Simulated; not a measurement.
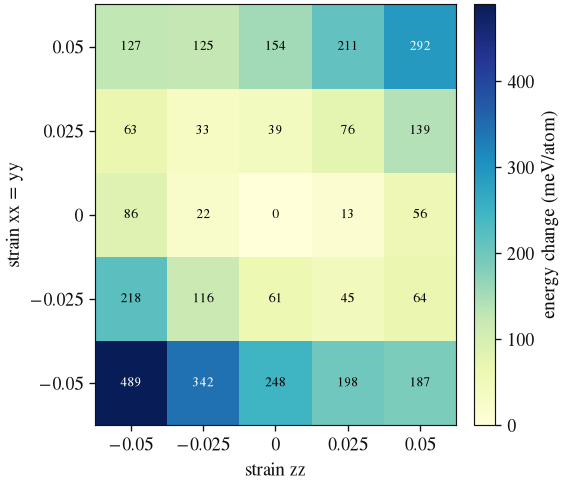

The plot gives the computed map of the energy change over strain zz and strain xx = yy.

Calculation: biaxial strain in the xy plane and strain along z of a crystal, fractional coordinates fixed, by plane-wave density functional theory with PAW datasets, free energies less that of the undisturbed cell, pressure positive in compression. Level: r2SCAN, no spin polarisation.

For which of these solids was it computed?
A. C, R-3m (No. 166), 8.7 Å³/atom
B. Ir, Fm-3m (No. 225), 14.1 Å³/atom
C. GaSb, F-43m (No. 216), 28.6 Å³/atom

Answer. B, Ir: energy change from 0 meV/atom to 489 meV/atom. The others give: GaSb, energy change from 0 meV/atom to 143 meV/atom; C, energy change from −1 meV/atom to 203 meV/atom.

For C, limits of the calculation: reference crystal is not relaxed.

For GaSb, limits of the calculation: gap closes along the scan on a mesh chosen for the insulator; reference crystal is not relaxed.

For Ir, limits of the calculation: reference crystal is not relaxed.

Cost: 75 of the runs behind this (r2SCAN single point) took 3 to 54 s of wall time each (median 18 s), on one thread of various AMD EPYC, Arm Neoverse and Intel Xeon processors. The hosts were shared with other jobs. The program was a development build.
